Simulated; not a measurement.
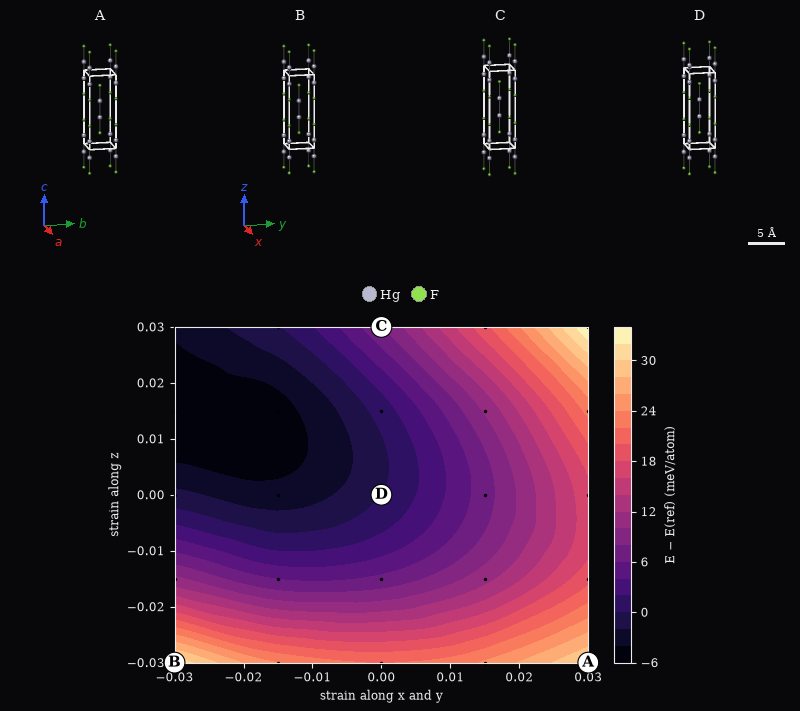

Energy scan for solid HgF (I4/mmm), in which the cell is strained equally along x and y and separately along z, with the atoms kept at their fractional coordinates. x, y and z are the Cartesian axes of the input. The map is interpolated between the computed points (dots). The lettered frames are marked on it. A ball-and-stick model of the conventional cell (2 times the calculation's cell), repeated 1 × 1 × 1 with one cell outlined, seen slightly off an axis. Lengths and directions refer to the drawn axes.

Level of theory: DFT PBEsol, scalar-relativistic, plane waves, PAW. Settings: plane-wave cutoff 420 eV; k-point mesh 10 × 10 × 10; occupations gaussian; smearing width 0.05 eV; no spin polarisation. Energies (free energies at the smearing named) are counted from the cell as listed in its source, which wasn't relaxed.

Q: Where is the lowest point of the map, and what else does it tell?

A: In pairs of (strain along x and y; strain along z): the lowest computed point lies at (−0.030, 0.015) (−5.7 meV/atom), the highest at (0.030, 0.030) (33.8 meV/atom). It lies on the edge of the grid, so the true minimum may be outside the range scanned. The pressure runs from −5.4 GPa at (0.030, 0.030) to 7.6 GPa at (−0.030, −0.030). The frames lie at A (0.030, −0.030): 30.1 meV/atom, B (−0.030, −0.030): 31.4 meV/atom, C (0.000, 0.030): 7.8 meV/atom, D (0.000, 0.000): 0.0 meV/atom.

The computed points:

Rows: strain along x and y; columns: strain along z; values in meV/atom.

```csv
,−0.030,−0.015,0.000,0.015,0.030
−0.030,31.4,10.4,−1.4,−5.7,−3.6
−0.015,24.0,5.9,−3.2,−4.7,−0.2
0.000,22.0,6.5,0.0,0.9,7.8
0.015,24.3,11.3,7.1,10.2,19.4
0.030,30.1,19.3,17.3,22.6,33.8
```

Run times: 25 of the runs behind this (PBEsol single point; inputs of 4 atoms) needed 8.1 to 16 s of wall time each (median 10 s), on one thread of Arm Neoverse V2. Launch command: `dft run input.yaml --threads 1 --pin off --max-ram 2560MiB --backend cpu --events-out ev --progress --plain --runs-dir out`. The hosts were shared, so the times are rough. The program was a development build.
